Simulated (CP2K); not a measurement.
## Geometry relaxation, with input and output: BN (part 1 of 4)

BN (R3m, 2 atoms in the cell), computed with DFTB (no charge self-consistency), tables shipped with the program (CP2K 2026.2).

The structure derives from a Materials Project entry. The geometry comes from this level: r2scan-rvv10.

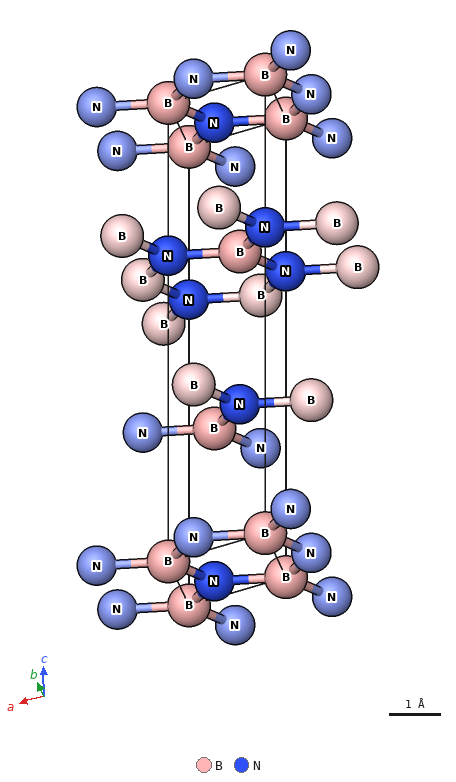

**Figure 1.** The structure as given in the input (ball-and-stick view of the cell 3 times as large as that of the calculation, set on its symmetry axes, seen at an oblique angle; neighbours outside the cell are drawn fainter). Near neighbours in the crystal (not all of them lie inside the picture): B has 3 N at 1.44 Å; N has 3 B at 1.44 Å.

### The input
```
&GLOBAL
 PROJECT run
 RUN_TYPE CELL_OPT
 PRINT_LEVEL LOW
&END GLOBAL
&MOTION
 &CELL_OPT
  OPTIMIZER BFGS
  KEEP_SPACE_GROUP T
  KEEP_SYMMETRY F
  EXTERNAL_PRESSURE [bar] 0.0
  PRESSURE_TOLERANCE [bar] 300
  MAX_FORCE 3e-4
  MAX_ITER 30
 &END CELL_OPT
 &PRINT
  &CELL
  &END CELL
  &FORCES
  &END FORCES
  &STRESS
  &END STRESS
 &END PRINT
&END MOTION
&FORCE_EVAL
 METHOD QS
 STRESS_TENSOR ANALYTICAL
 &DFT
  &QS
   METHOD DFTB
   &DFTB
    SELF_CONSISTENT F
    &PARAMETER
     PARAM_FILE_PATH DFTB/nonscc
     PARAM_FILE_NAME nonscc_parameter
    &END PARAMETER
   &END DFTB
  &END QS
  &POISSON
   &EWALD
    EWALD_TYPE SPME
    GMAX 25
   &END EWALD
  &END POISSON
  &KPOINTS
   SCHEME MONKHORST-PACK 7 7 7
   SYMMETRY F
   FULL_GRID F
  &END KPOINTS
  &SCF
   ADDED_MOS 8
   EPS_SCF 1e-6
   MAX_SCF 80
   &DIAGONALIZATION
   &END DIAGONALIZATION
   &MIXING
    METHOD DIRECT_P_MIXING
    ALPHA 0.3
   &END MIXING
   &SMEAR
    METHOD FERMI_DIRAC
    ELECTRONIC_TEMPERATURE [K] 232
   &END SMEAR
   &PRINT
    &ITERATION_INFO
    &END ITERATION_INFO
   &END PRINT
  &END SCF
 &END DFT
 &SUBSYS
  &CELL
   A 3.55920016 0.00000000 0.00000000
   B 2.68101955 2.34094852 0.00000000
   C 2.68101955 1.00575445 2.11388220
  &END CELL
  &COORD
   SCALED
   B 0.99968808 0.99968808 0.99968808
   N 0.33274492 0.33274492 0.33274492
  &END COORD
 &END SUBSYS
 &PRINT
  &STRESS_TENSOR
  &END STRESS_TENSOR
  &FORCES
  &END FORCES
 &END PRINT
&END FORCE_EVAL
```

Run on 2 threads of Intel Xeon (Emerald Rapids), 12 GiB of memory available, shared host.

Launched with:
```bash
cp2k.psmp -i run.inp
```

### Output
```
s5aqml

 CP2K| version string:                                       CP2K version 2026.2
 CP2K|            td4 dftd4_v4_2 s_dftd3 mctc-lib tblite sirius libvori libbqb l
 CP2K|            libvdwxc hdf5 trexio greenx
 CP2K| Input file name                                                   run.inp

 GLOBAL| Force Environment number                                              1
 GLOBAL| Cholesky decomposition library                                ScaLAPACK
 GLOBAL| Direct generalized diagonalization requested                          F
 GLOBAL| Matrix multiplication library                                 ScaLAPACK

 GENERATE|  Preliminary Number of Bonds generated:                             0
 GENERATE|  Achieved consistency in connectivity generation.

              #####   #####        # ######  ####### ####### ######
             #     # #     #      #  #     # #          #    #     #
             #     # #           #   #     # #          #    #     #
             #     #  #####     #    #     # #####      #    ######
             #   # #       #   #     #     # #          #    #     #
             #    #  #     #  #      #     # #          #    #     #
              #### #  #####  #       ######  #          #    ######

                                    Version 0.2
                               J. Hutter and T. Heine

 EWALD| Summation is done by:                                               SPME
 EWALD| Alpha parameter [       ANGSTROM^-1]                              0.3500
 EWALD| Real Space Cutoff [          ANGSTROM]                            9.6398
 EWALD| G-space max. Miller index                         25        25        25
 EWALD| Spline interpolation order                                             6

 *** available. The full set of unoccupied MOs will be used. Use           ***
 *** 'ADDED_MOS -1' to always use all available MOs and to get rid of this ***
 *** warning.                                                              ***

 TOTAL NUMBERS AND MAXIMUM NUMBERS

  Total number of            - Atomic kinds:                                   2
                             - Atoms:                                          2
                             - Shell sets:                                     0
                             - Shells:                                         4
                             - Primitive Cartesian functions:                  0
                             - Cartesian basis functions:                      8
                             - Spherical basis functions:                      8

  Maximum angular momentum of the orbital basis functions:                     1

  LRI_AUX Basis:
  Total number of            - Shell sets:                                     0
                             - Shells:                                         4
                             - Primitive Cartesian functions:                  0
                             - Cartesian basis functions:                      8
                             - Spherical basis functions:                      8
                               Maximum angular momentum                        1

  RI_HXC Basis:
  Total number of            - Shell sets:                                     0
                             - Shells:                                         4
                             - Primitive Cartesian functions:                  0
                             - Cartesian basis functions:                      8
                             - Spherical basis functions:                      8
                               Maximum angular momentum                        1

  AUX_FIT ADMM-Basis:
  Total number of            - Shell sets:                                     0
                             - Shells:                                         4
                             - Primitive Cartesian functions:                  0
                             - Cartesian basis functions:                      8
                             - Spherical basis functions:                      8
                               Maximum angular momentum                        1

  Nuclear Basis:
  Total number of            - Quantum atomic kinds:                           0
                             - Quantum atoms:                                  0
                             - Shell sets:                                     0
                             - Shells:                                         4
                             - Primitive Cartesian functions:                  0
                             - Cartesian basis functions:                      8
                             - Spherical basis functions:                      8
                               Maximum angular momentum                        1
                        added MOs                                         4    0
                        --------------------------------------------------------
                        Smear method:                                FERMI_DIRAC
                        Electronic temperature [K]:                        232.0
                        Electronic temperature [a.u.]:                  7.35E-04
                        Accuracy threshold:                             1.00E-10
                        --------------------------------------------------------
                        No outer SCF

 CELL_OPT| Pressure tolerance [bar]:                                       300.0
 CELL_OPT| Keep volume of cell:                                               NO
 CELL_OPT| Keep angles between the cell vectors:                              NO
 CELL_OPT| Keep cell symmetry:                                                NO
 CELL_OPT| Constraint:                                                      NONE

 BFGS| Use rational function optimization for step estimation:                NO
 BFGS| Use model Hessian for initial guess:                                   NO
 BFGS| Restart Hessian:                                                       NO
 BFGS| Trust radius:                                                       0.472

 -------------------------------------------------------------------------------
 ----                   SPACE GROUP SYMMETRY INFORMATION                    ----
 -------------------------------------------------------------------------------
 SPGR| SPACE GROUP NUMBER:                                                   160
 SPGR| INTERNATIONAL SYMBOL:                                                 R3m
 SPGR| POINT GROUP SYMBOL:                                                    3m
 SPGR| SCHOENFLIES SYMBOL:                                                 C3v^5
 SPGR| NUMBER OF SYMMETRY OPERATIONS:                                          6
 SPGR| NUMBER OF UNIQUE ROTATIONS:                                             6
 SPGR| NUMBER OF REDUCED SYMMETRY OPERATIONS:                                  6
 SPGR| NUMBER OF PARTICLES AND SYMMETRIZED PARTICLES:                  2       2
 SPGR| NUMBER OF ATOMS AND SYMMETRIZED ATOMS:                          2       2
 SPGR| NUMBER OF SHELLS AND SYMMETRIZED SHELLS:                        0       0

 *******************************************************************************
 ***                     STARTING   CELL   OPTIMIZATION                      ***
 ***                                   BFGS                                  ***
 *******************************************************************************

 CELL| Volume [angstrom^3]:                                            17.612664
 CELL| Vector a [angstrom]:       3.559     0.000     0.000   |a| =     3.559200
 CELL| Vector b [angstrom]:       2.681     2.341     0.000   |b| =     3.559200
 CELL| Vector c [angstrom]:       2.681     1.006     2.114   |c| =     3.559200
 CELL| Angle (b,c), alpha [degree]:                                    41.126034
 CELL| Angle (a,c), beta  [degree]:                                    41.126034
 CELL| Angle (a,b), gamma [degree]:                                    41.126034
 CELL| Numerically orthorhombic:                                              NO
 CELL| Periodicity                                                           XYZ

 Extrapolation method: initial_guess

 Number of electrons:                                                          8
 Number of occupied orbitals:                                                  4
 Number of molecular orbitals:                                                 8

 Number of orbital functions:                                                  8
 Number of independent orbital functions:                                      8

 Diagonalization                       Time:      0.13             -3.5046911180
  Core Hamiltonian energy:                                     -3.81046676414893
  Repulsive potential energy:                                   0.30577564616016
  Dispersion energy:                                            0.00000000000000
  Electronic entropic energy:                                  -0.00000000000000
  Fermi energy:                                                -0.18669630497736

  Total energy:                                                -3.50469111798877

 ENERGY| Total FORCE_EVAL ( QS ) energy [hartree]             -3.504691117988771

 FORCES| Atomic forces [hartree/bohr]
 FORCES|   Atom     x               y               z               |f|
 FORCES|      1 -7.72627734E-05 -2.89845000E-05 -1.83074059E-05   8.45269099E-05
 FORCES|      2  7.72627734E-05  2.89845000E-05  1.83074059E-05   8.45269099E-05
 FORCES| Sum     4.33680869E-19 -1.19262239E-18  1.62630326E-19
 FORCES| Total atomic force                                       1.27940450E-18

 STRESS| Analytical stress tensor [bar]
 STRESS|                        x                   y                   z
 STRESS|      x        6.89894904685E+03  -2.19950412105E+04  -1.38927562455E+04
 STRESS|      y       -2.19950412105E+04   5.72794960048E+04  -5.21170906166E+03
 STRESS|      z       -1.38927562455E+04  -5.21170906166E+03   6.22388100745E+04
 STRESS| 1/3 Trace                                             4.21390850420E+04
 STRESS| Determinant                                          -1.99431300464E+13

 STRESS| Eigenvectors and eigenvalues of the analytical stress tensor [bar]
 STRESS|                        1                   2                   3
 STRESS| Eigenvalues  -4.64412438218E+03   6.55306870493E+04   6.55306924591E+04
 STRESS|      x           0.914062221694     -0.120692867950     -0.387199543515
 STRESS|      y           0.342900202751      0.739808021646      0.578881284947
 STRESS|      z           0.216586485788     -0.661904315391      0.717616172783

 SPGR STRESS| Symmetrized stress tensor [GPa]
 SPGR STRESS|                        x                   y                   z
 SPGR STRESS|      x        6.89894861717E-01  -2.19950407929E+00  -1.38927552392E+00
 SPGR STRESS|      y       -2.19950407929E+00   5.72794966319E+00  -5.21171152377E-01
 SPGR STRESS|      z       -1.38927552392E+00  -5.21171152377E-01   6.22388098770E+00
 SPGR STRESS| 1/3 Trace                                             4.21390850420E+00
 SPGR STRESS| Determinant                                          -1.99431300464E+01

 SPGR STRESS| Eigenvectors and eigenvalues of the symmetrized stress tensor [GPa]
 SPGR STRESS|                        1                   2                   3
 SPGR STRESS| Eigenvalues  -4.64412438218E-01   6.55306897111E+00   6.55306897973E+00
 SPGR STRESS|      x           0.914062222144     -0.386433699771     -0.123122904980
 SPGR STRESS|      y           0.342900201846      0.574222328462      0.743430002804
 SPGR STRESS|      z           0.216586485320      0.721760149341     -0.657383131210

 OPT| **************************************************************************
 OPT| Step number                                                              0
 OPT| Optimization method                                                   BFGS
 OPT| Total energy [hartree]                                       -3.5046911180
 OPT| Internal pressure [bar]                                   42139.0850420489
 OPT| Used time [s]                                                        0.220
 OPT| **************************************************************************
 OPT| Estimated peak process memory [MiB]                                    192

 --------------------------
 OPTIMIZATION STEP:      1
 --------------------------

 CELL| Volume [angstrom^3]:                                            17.668824
 CELL| Vector a [angstrom]:       3.561     0.000     0.000   |a| =     3.560540
 CELL| Vector b [angstrom]:       2.680     2.344     0.000   |b| =     3.560541
 CELL| Vector c [angstrom]:       2.680     1.005     2.117   |c| =     3.560541
 CELL| Angle (b,c), alpha [degree]:                                    41.187323
 CELL| Angle (a,c), beta  [degree]:                                    41.168916
 CELL| Angle (a,b), gamma [degree]:                                    41.168908
 CELL| Numerically orthorhombic:                                              NO
 CELL| Periodicity                                                           XYZ

 Extrapolation method: ASPC

 Number of electrons:                                                          8
 Number of occupied orbitals:                                                  4
 Number of molecular orbitals:                                                 8

 Number of orbital functions:                                                  8
 Number of independent orbital functions:                                      8

 Diagonalization                       Time:      0.20             -3.5047589218
  Core Hamiltonian energy:                                     -3.80823196787194
  Repulsive potential energy:                                   0.30347304605361
  Dispersion energy:                                            0.00000000000000
  Electronic entropic energy:                                  -0.00000000000006
  Fermi energy:                                                -0.10285765810977

  Total energy:                                                -3.50475892181833

 ENERGY| Total FORCE_EVAL ( QS ) energy [hartree]             -3.504758921818327

 FORCES| Atomic forces [hartree/bohr]
 FORCES|   Atom     x               y               z               |f|
 FORCES|      1  1.39675865E-05 -1.60391149E-04 -1.01485362E-04   1.90314720E-04
 FORCES|      2 -1.39675865E-05  1.60391149E-04  1.01485362E-04   1.90314720E-04
 FORCES| Sum     2.16840434E-19  5.96311195E-19  7.04731412E-19
 FORCES| Total atomic force                                       9.48289607E-19

 STRESS| Analytical stress tensor [bar]
 STRESS|                        x                   y                   z
 STRESS|      x        4.01657931497E+03  -1.66154454006E+04  -1.05026783663E+04
 STRESS|      y       -1.66154454006E+04   4.07057984934E+04  -1.88289426746E+03
 STRESS|      z       -1.05026783663E+04  -1.88289426746E+03   4.24920822301E+04
 STRESS| 1/3 Trace                                             2.90714866795E+04
 STRESS| Determinant                                          -9.94504365108E+12
```

Timing: the CP2K run behind this (2 atoms in its input) needed 8.7 s of wall time on 2 threads of Intel Xeon Platinum 8559C (Emerald Rapids). The machine was shared with other jobs.
